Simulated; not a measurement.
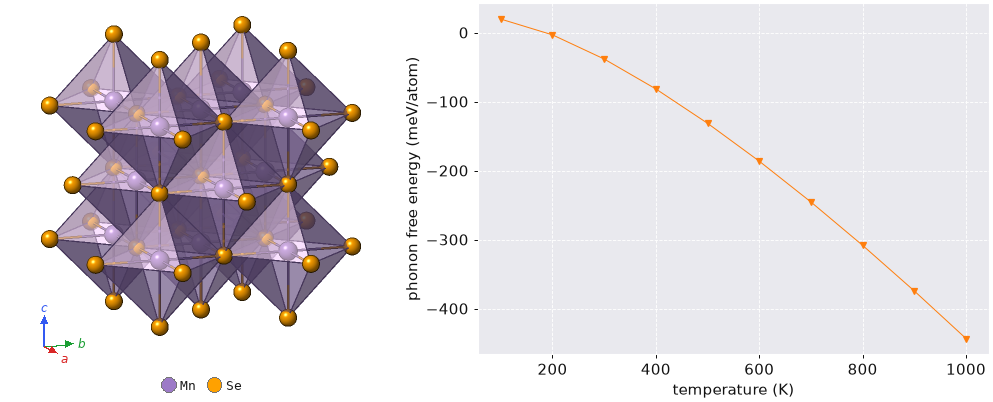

Plotted: phonon free energy against temperature for MnSe, space group Fm-3m (No. 225). The conventional cell is drawn beside the plot.

Starting cell:
```cif
data_structure
_symmetry_space_group_name_H-M 'P 1'
_symmetry_Int_Tables_number 1
_cell_length_a 3.6921
_cell_length_b 3.6921
_cell_length_c 3.6921
_cell_angle_alpha 60.000
_cell_angle_beta 60.000
_cell_angle_gamma 60.000
_cell_volume 35.59
loop_
_atom_site_label
_atom_site_type_symbol
_atom_site_fract_x
_atom_site_fract_y
_atom_site_fract_z
_atom_site_occupancy
Mn1 Mn 0.00000 0.00000 0.00000 1
Se1 Se 0.50000 0.50000 0.50000 1
```

Computed with an electronic-structure code: plane-wave density functional theory, PAW datasets, Gaussian smearing 0.15 eV: harmonic lattice thermodynamics at fixed volume from displacements in the supercell given; kB is Boltzmann's constant. Level: PBEsol, collinear spin. The state reached is ferromagnetic.

PAW set soft_2; wave cutoff 420 eV; symmetry use detected; k mesh of unit cell 12×12×12; supercell (2, 2, 2).

From this curve and the settings, what does the calculation give for the phonon entropy and phonon heat capacity at the same points?

The phonon entropy rises from 1.721 kB/atom at temperature 100 K to 8.155 kB/atom at 1000 K. The phonon heat capacity rises from 2.163 kB/atom at temperature 100 K to 2.989 kB/atom at 1000 K.

| temperature (K) | phonon entropy (kB/atom) | phonon heat capacity (kB/atom) |
| --- | --- | --- |
| 100 | 1.721 | 2.163 |
| 200 | 3.454 | 2.745 |
| 300 | 4.598 | 2.882 |
| 400 | 5.435 | 2.932 |
| 500 | 6.092 | 2.956 |
| 600 | 6.633 | 2.970 |
| 700 | 7.091 | 2.978 |
| 800 | 7.489 | 2.983 |
| 900 | 7.840 | 2.986 |
| 1000 | 8.155 | 2.989 |

Keep in mind: a metal or a gap under 0.1 eV, low and unstable modes depend on mesh and smearing.

Run time: the PBEsol phonon run behind this took 2.7 min on 4 threads of Intel Xeon Platinum 8259CL (Skylake/Cascade Lake), with a peak memory of 3 GiB. The command was `dft run input.yaml --threads 4 --pin off --max-ram 7168MiB --backend cpu --events-out ev --progress --plain --runs-dir out`. The host was shared, and the program was a development build.
